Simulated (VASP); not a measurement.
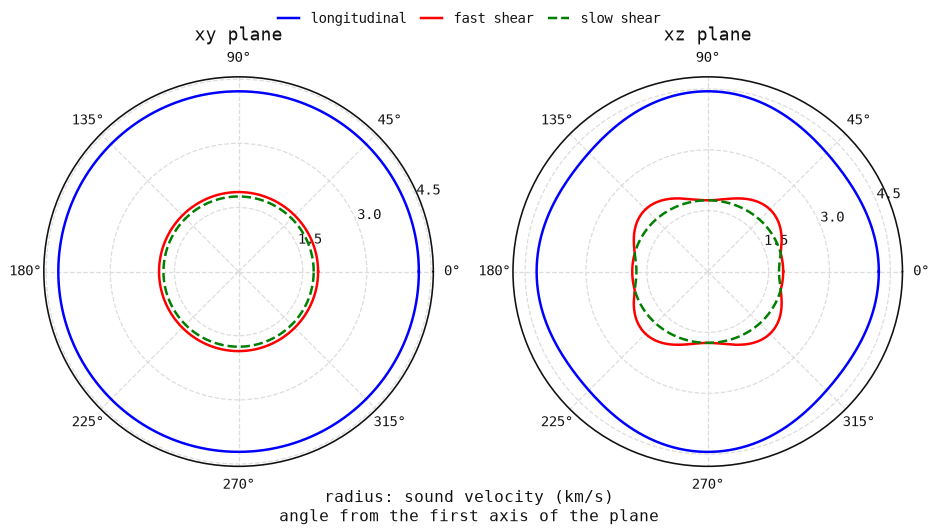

The picture above shows the sound velocities against the direction of travel in the xy and xz planes, from the elastic constants and the density for CdS, space group P6_3mc (No. 186).

The given structure:
```xyz
4
Lattice="4.1315 0.0000 0.0000 -2.0657 3.5780 0.0000 0.0000 0.0000 6.7253" Properties=species:S:1:pos:R:3 pbc="T T T"
Cd    0.0000    2.3853    6.7206
Cd    2.0657    1.1927    3.3579
S     0.0000    2.3853    2.5267
S     2.0657    1.1927    5.8893
```

Computed with VASP 6.6.1: plane-wave DFT, no spin polarisation; elastic constants in Voigt order on the axes of the given cell. Level: PBEsol.

| setting | value |
| --- | --- |
| k mesh | 12×12×7 |
| occupations | Gaussian |
| smearing width | 0.03 eV |
| potentials | VASP PAW PBE potentials, recommended |
| wave cutoff | 600 eV |
| read at | relaxed cell |

The cell shown is the relaxed one, at which the result was read.

Q: How fast does sound travel along the Cartesian axes?

A: Along x the longitudinal wave runs at 4.22 km/s and the transverse ones at 1.86 and 1.76 km/s; along y the longitudinal wave runs at 4.22 km/s and the transverse ones at 1.86 and 1.76 km/s; along z the longitudinal wave runs at 4.44 km/s and the transverse ones at 1.76 and 1.76 km/s; along x + y they run at 4.22, 1.86 and 1.76 km/s (density 4.83 g/cm³).

The computed values:

Stiffness matrix C (GPa), Voigt order:
|  | xx | yy | zz | yz | xz | xy |
| --- | --- | --- | --- | --- | --- | --- |
| xx | 85.8 | 52.5 | 45.0 | 0.0 | 0.0 | 0.0 |
| yy | 52.5 | 85.8 | 45.0 | 0.0 | 0.0 | 0.0 |
| zz | 45.0 | 45.0 | 95.3 | 0.0 | 0.0 | 0.0 |
| yz | 0.0 | 0.0 | 0.0 | 14.9 | 0.0 | 0.0 |
| xz | 0.0 | 0.0 | 0.0 | 0.0 | 14.9 | 0.0 |
| xy | 0.0 | 0.0 | 0.0 | 0.0 | 0.0 | 16.7 |

The PBEsol elastic-constant run behind this (4 atoms in its input) took 2 h of wall time on 2 MPI ranks of AMD EPYC 7R13 (Zen 3). Launch command: `mpirun -np 2 vasp_std > vasp.out`. The host was shared with other jobs.
